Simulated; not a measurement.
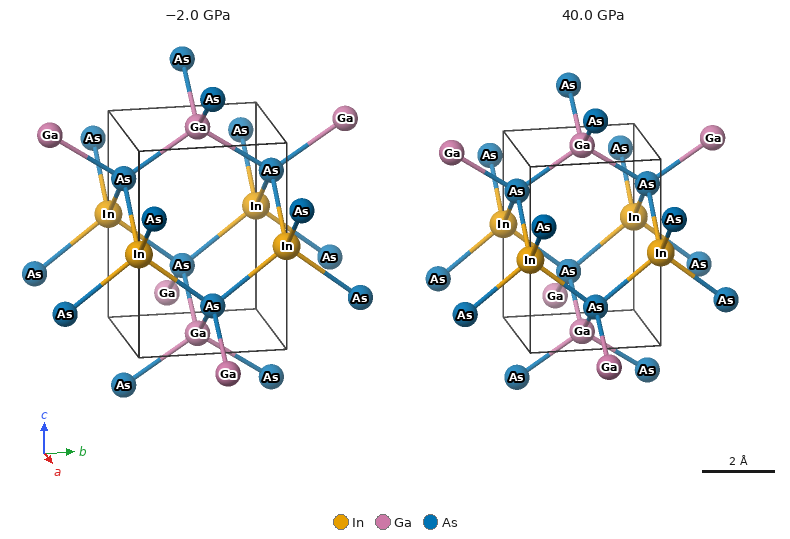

Solid InGaAs2 (set up in P-4m2), relaxed (cell and atoms) at several target pressures. The picture shows the first and the last member. A ball-and-stick model of the cell of the calculation, seen slightly off an axis.

Computed with an electronic-structure code: DFT PBEsol, scalar-relativistic, plane waves, PAW. Set-up: plane-wave cutoff 420 eV; k-point mesh 10 × 10 × 8 at −2.0 to 10.0, 12 × 12 × 8 at 20.0 and 40.0 GPa; occupations gaussian; smearing width 0.1 eV; no spin polarisation; cell and atoms relaxed; force threshold 0.008 eV/Å.

```
pressure (GPa)  volume (Å³/atom)  a (Å)  c (Å)
          −2.0            26.253  4.193  5.972
           0.0            25.348  4.144  5.904
           2.0            24.580  4.101  5.847
           5.0            23.637  4.046  5.775
          10.0                 ?      ?      ?
          20.0            20.670  3.864  5.539
          40.0            18.477  3.705  5.385
```

Fill in the missing row.

Answer. Murnaghan's form V = V₀(1 + B′P/B₀)^(−1/B′), with V₀ = 25.348 Å³ from the row at zero pressure, fits the other rows with B₀ = 62.1 GPa and B′ = 4.09 (largest miss 0.030 Å³). At 10.0 GPa it gives 25.348 × (1 + 4.09 × 10.0/62.1)^(−1/4.09) = 22.398 Å³ per atom. The calculation gives 22.413 Å³/atom (a = 3.973 Å, c = 5.679 Å). The estimate is 0.015 Å³/atom too low. From the first member to the last: As–Ga 2.509 → 2.218 Å, As–In 2.642 → 2.366 Å.

The whole series:

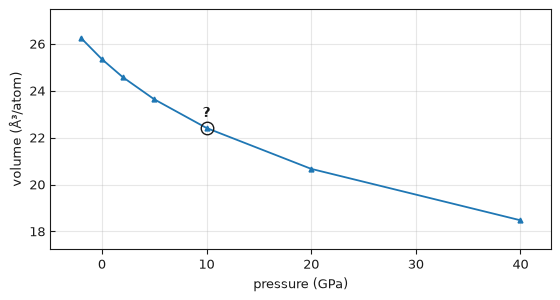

Each member starts from this one structure; whether another phase lies lower wasn't checked.

Cost: 7 of the runs behind this (inputs of 4 atoms) took 3.7 to 8 min of wall time each (median 4.6 min), on one thread of AMD EPYC (Zen 3) or Arm Neoverse V1. For example: PBEsol cell relaxation, 3.7 min. Launch command: `dft run input.yaml --threads 1 --pin off --max-ram 2560MiB --backend cpu --events-out ev --progress --plain --runs-dir out`. The hosts were shared, and the program was a development build.
